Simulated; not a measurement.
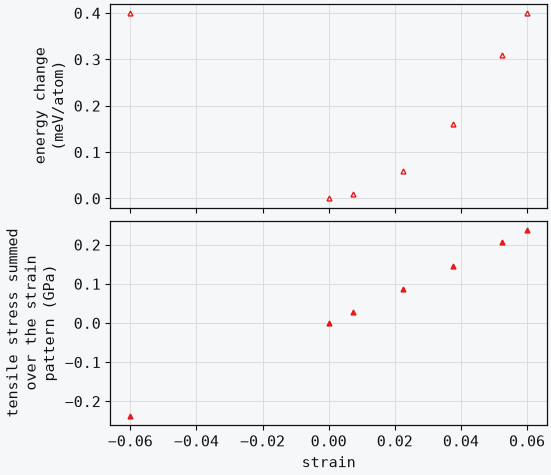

The plot gives the computed energy change and tensile stress summed over the strain pattern against strain for BN, space group P6_3/mmc (No. 194).

The given structure:
```
CELL_PARAMETERS angstrom
2.50098 0.00000 0.00000
-1.25049 2.16591 0.00000
0.00000 0.00000 6.87416
ATOMIC_POSITIONS crystal
B 0.33333 0.66667 0.25000
B 0.66667 0.33333 0.75000
N 0.33333 0.66667 0.75000
N 0.66667 0.33333 0.25000
```

Computed with an electronic-structure code: homogeneous strain of a crystal along one Voigt pattern with engineering shear, fractional coordinates fixed, by plane-wave density functional theory with PAW datasets, free energies less that of the undisturbed cell; scalar-relativistic. Level: r2SCAN, no spin polarisation.

```json
{"setting": "wave cutoff", "value": "500 eV"}
{"setting": "k mesh", "value": "12×12×4"}
{"setting": "occupations", "value": "Gaussian"}
{"setting": "smearing width", "value": "0.05 eV"}
{"setting": "k shift", "value": "(0, 0, 0) (mesh steps)"}
{"setting": "start", "value": "relaxed"}
{"setting": "strain pattern", "value": "(0, 0, 0, 1, 0, 0) (xx yy zz yz xz xy with engineering shear)"}
```

The points at strain −0.045, −0.015, 0.03 and 0.06 follow from computed ones by symmetry.

The points at strain −0.0450, −0.0300, −0.0150, 0.0150, 0.0300 and 0.0450 are left out of the plot. What values does the calculation give there?

```json
{"strain": "-0.0450", "energy change (meV/atom)": "0.22", "tensile stress summed over the strain pattern (GPa)": "-0.175"}
{"strain": "-0.0300", "energy change (meV/atom)": "0.10", "tensile stress summed over the strain pattern (GPa)": "-0.115"}
{"strain": "-0.0150", "energy change (meV/atom)": "0.02", "tensile stress summed over the strain pattern (GPa)": "-0.057"}
{"strain": "0.0150", "energy change (meV/atom)": "0.02", "tensile stress summed over the strain pattern (GPa)": "0.057"}
{"strain": "0.0300", "energy change (meV/atom)": "0.10", "tensile stress summed over the strain pattern (GPa)": "0.115"}
{"strain": "0.0450", "energy change (meV/atom)": "0.22", "tensile stress summed over the strain pattern (GPa)": "0.175"}
```

Cost: 9 of the runs behind this (r2SCAN single point; inputs of 4 atoms) took 2.9 to 6 s of wall time each (median 5.7 s), on one thread of Intel Xeon Platinum 8488C (Sapphire Rapids). Launch command: `dft run input.yaml --threads 1 --pin off --max-ram 2560MiB --backend cpu --events-out ev --progress --plain --runs-dir out`. The hosts were shared, and the program was a development build.
